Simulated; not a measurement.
## AlN: 5 runs along one coordinate

System: AlN (P6₃mc, 4 atoms in the cell).
Method: DFT PBEsol, scalar-relativistic, plane waves, PAW, no spin polarisation.

The 5 runs differ only in the geometry, by a strain of the cell at fixed fractional positions. Against run 3, the strain is εzz = η. The structure derives from an entry of the Crystallography Open Database.

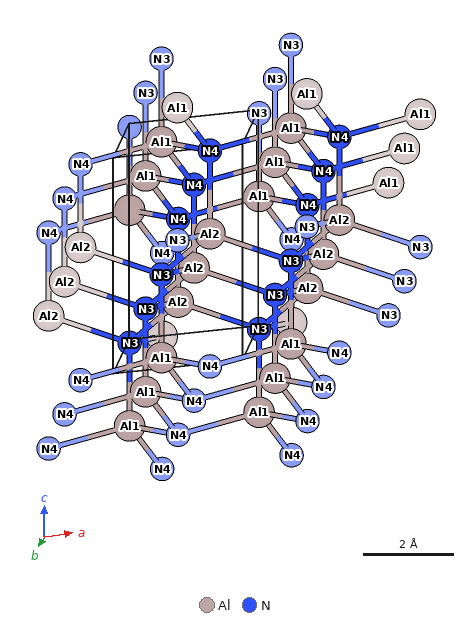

Figure 1. The structure of run 3 (ball-and-stick view of the cell of the calculation, repeated 2 × 3 × 1, seen at an oblique angle; neighbours outside the cell are drawn fainter; atoms are numbered from 1 in the order of the input).

## Input of run 3
```yaml
crystal:
  lattice:
    - [3.1576671839, 0.0, 0.0]
    - [-1.5788335919, 2.7346199979, 0.0]
    - [0.0, 0.0, 4.978]
  atoms:
    - { symbol: Al, position: [0.3333333333, 0.6666666667, 0.0] }
    - { symbol: Al, position: [0.6666666667, 0.3333333333, 0.5] }
    - { symbol: "N", position: [0.3333333333, 0.6666666667, 0.385] }
    - { symbol: "N", position: [0.6666666667, 0.3333333333, 0.885] }
basis:
  ecutwfc: 420
kpoints:
  mp_grid: { grid: [12, 12, 6] }
hamiltonian:
  xc: pbesol
scf:
  occupations: { method: gaussian, width: 0.05 }
output:
  forces: true
  stress: true
  eigenvalues: true
```

Command:
```bash
dft run input.yaml --threads 1 --pin off --max-ram 2560MiB --backend cpu --events-out ev --progress --plain --runs-dir out
```

Run 4 differs from it as follows:
```diff
-    - [0.0, 0.0, 4.978]
+    - [0.0, 0.0, 5.05267]
```

## Results, with one run withheld

```tsv
run	strain parameter η (%)	free energy per atom, from the lowest run given (meV)	pressure (GPa)	gap on the mesh (eV)
1	−3.0000	7.92	0.51	3.95
2	−1.5000	0.52	−2.57	3.87
3	0.0000	0.00	−5.32	3.78
4	1.5000	?	?	?
5	3.0000	16.60	−9.94	3.60
```

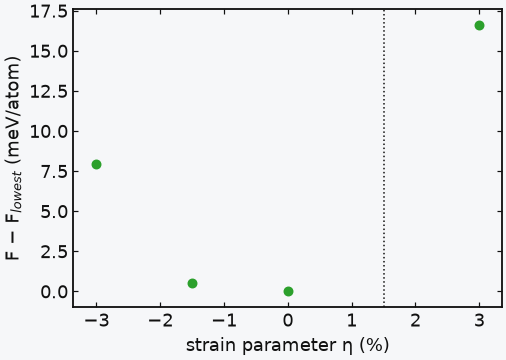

Figure 2. Free energy per atom of the runs given; the dotted line marks run 4.

Fit the runs given and predict run 4.

A quadratic polynomial in the coordinate, fitted to the 4 runs given, misses them by at most 0.22 meV per atom. With x = η + 0.3750, it reads F = −0.51926 + 0.43182 x + 1.3774 x² (meV per atom). At run 4 it gives 5.13 meV per atom, and the run itself gives 5.59. The fit has its minimum at η = −0.5318 %. The gap on the mesh goes, without turning, from 3.95 eV in run 1 to 3.60 eV in run 5; run 4 has 3.69 eV. These are gaps of this functional on this mesh, which can miss the band edges; they aren't the measured gap.

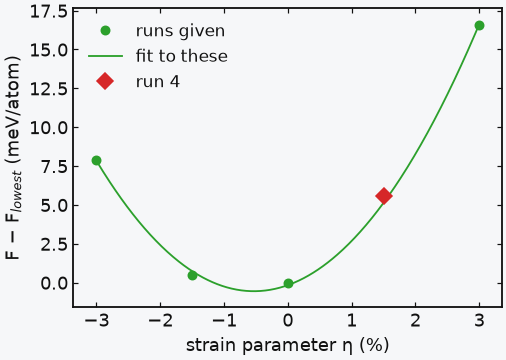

Figure 3. The fit and the withheld run.

## Output, shortened to warnings, some set-up lines, iterations and results (run 4)
```
Basis set: ecut = 420 eV, 845 PW (Γ), exchange–correlation on 48×48×72 points (8 copies of the dense FFT grid, shifted against one another)
Symmetry: 12 space group operations
k-points: 76 of 864 (time reversal used)
Initial density: superposition of atomic densities (neutral atoms: chi_scale 0, normalization atom), corrected by the library's trained network
[...]
SCF iter   1: F=—  HF=-1811.883199 eV  |F-HF|=—  |Δ(HF+E_count)|=         —  Δρ=1.02e-2  dr2=4.91e-2  ethr=1.77e-3  ⟨swp⟩=5.6  Hψ=5954  notcnv=0
SCF iter   2: F=—  HF=-1811.869500 eV  |F-HF|=—  |Δ(HF+E_count)|=   1.37e-2  Δρ=1.26e-3  dr2=7.66e-4  ethr=3.07e-4  ⟨swp⟩=2.9  Hψ=2243  notcnv=0
SCF iter   3: F=—  HF=-1811.869343 eV  |F-HF|=—  |Δ(HF+E_count)|=   1.56e-4  Δρ=4.63e-4  dr2=5.25e-5  ethr=4.79e-6  ⟨swp⟩=2.1  Hψ=1439  notcnv=0
SCF iter   4: F=—  HF=-1811.869190 eV  |F-HF|=—  |Δ(HF+E_count)|=   1.54e-4  Δρ=2.14e-5  dr2=8.91e-8  ethr=6.25e-10  ⟨swp⟩=4.6  Hψ=5226  notcnv=0
SCF iter   5: F=-1811.869190 eV  HF=-1811.869190 eV  |F-HF|=1.06e-10  |Δ(HF+E_count)|=   2.61e-8  Δρ=1.60e-6  dr2=4.62e-10  ethr=5.57e-10  ⟨swp⟩=2.6  Hψ=1573  notcnv=0
SCF iter   6: F=-1811.869190 eV  HF=-1811.869190 eV  |F-HF|=7.73e-12  |Δ(HF+E_count)|=  2.19e-10  Δρ=2.65e-7  dr2=2.04e-11  ethr=2.89e-12  ⟨swp⟩=1.0  Hψ=2659  notcnv=0
SCF 1 converged in 6 iterations: F = -1811.869190 eV  dr2 = 2.04e-11
SCF converged after 6 iterations
Free energy (F): -1811.869190 eV
Harris-Foulkes:  -1811.869190 eV  (|F-HF|=7.73e-12)
Internal energy: -1811.869190 eV  (E = F + TS)
E sigma→0 (E₀):  -1811.869190 eV
Fermi energy:    8.498486 eV
--- Per-component energies (eV) ---
  E_band       = 22.896820
  E_kinetic    = 313.853727
  E_local      = -453.765394  (includes V_loc(G=0)·N_el)
  E_nonlocal   = 110.495596
  E_hartree    = 155.917270
  E_xc         = -200.277415
  E_vxc        = -213.531049  (∫ρ·V_xc dr)
  E_paw        = -1154.902232  (= ΣΔE_a)
  E_vpaw       = -45.990792  (= ΣTr[D̂ρ^β])
  E_aug_tail   = 0.000188  (compensation charges beyond the density's cutoff)
  E_ewald      = -583.285406
  E_core_change = 0.094476  (= ΣΔE_core)
  E_smearing   = -0.000000  (= −TS)
  E_closure    = -0.000000  (closes the sum)
  Σ components = -1811.869190   (vs F -1811.869190, Δ=0.00e0)
--- Forces (eV/Å), atoms counted from 1 ---
  atom   1  Al     0.00000000    -0.00000000     0.17399593
  atom   2  Al    -0.00000000     0.00000000     0.17399593
  atom   3  N     -0.00000000     0.00000000    -0.17399422
  atom   4  N      0.00000000    -0.00000000    -0.17399422
  max |Σ_I F_I| component: 3.42e-6 eV/Å
--- Stress (GPa, compression-positive) ---
       -7.460748      -0.000000      -0.000000
        0.000000      -7.460748       0.000000
       -0.000000       0.000000      -8.364306
  P = ⅓ Tr σ = -7.7619 GPa (-77.619 kbar)
```

Cost: 5 timed runs behind this (PBEsol single point; inputs of 4 atoms) took 3.7 to 3.8 s of wall time each (median 3.8 s), on one thread of Arm Neoverse V2. The hosts were shared, and the program was a development build.
